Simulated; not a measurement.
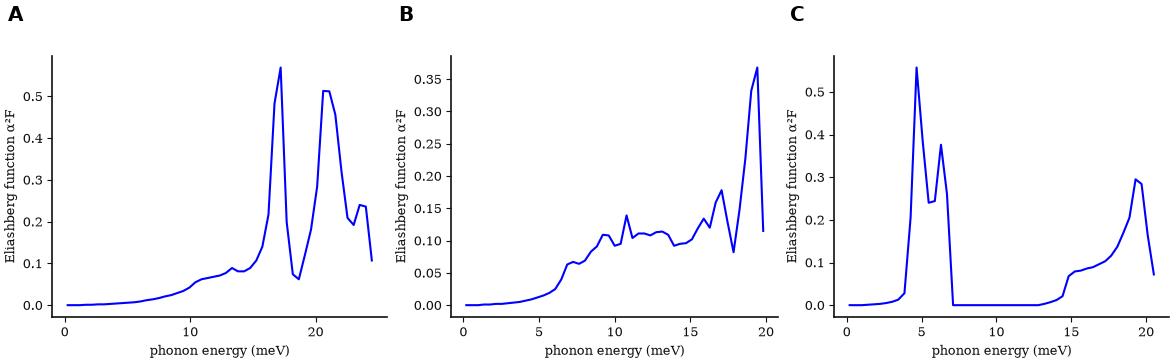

Each panel shows the Eliashberg function α²F against phonon energy for one of these solids: CaTl, Pm-3m (No. 221), 29.7 Å³/atom; Hf₂Cu, I4/mmm (No. 139), 18.9 Å³/atom; HfTc, Pm-3m (No. 221), 17.4 Å³/atom.

Calculation: plane-wave density functional theory, PAW datasets, Methfessel-Paxton smearing 0.2 eV: Eliashberg function alpha2F from a displaced supercell, averaged over each step of the axis. Level: PBE, no spin polarisation.

Which panel belongs to which solid?

Answer. A is HfTc (Eliashberg function α²F from 0.000 to 0.569); B is Hf₂Cu (Eliashberg function α²F from 0.000 to 0.368); C is CaTl (Eliashberg function α²F from 0.000 to 0.557).

For CaTl, limits of the calculation: no spin-orbit coupling, which matters for these elements; not converged in the fine mesh; small supercell, couplings not converged in it.

For Hf₂Cu, limits of the calculation: no spin-orbit coupling, which matters for these elements; not converged in the fine mesh; small supercell, couplings not converged in it.

For HfTc, limits of the calculation: no spin-orbit coupling, which matters for these elements; not converged in the fine mesh; small supercell, couplings not converged in it.

Run times: 3 timed runs behind this (PBE phonon) took 38 s to 26 min of wall time each, on 8 threads of Arm Neoverse V2 or Intel Xeon Platinum 8259CL (Skylake/Cascade Lake). Launch command: `dft run input.yaml --threads 8 --pin off --max-ram 15360MiB --backend cpu --events-out ev --progress --plain --runs-dir out`. The hosts were shared, so the times are rough. The program was a development build.
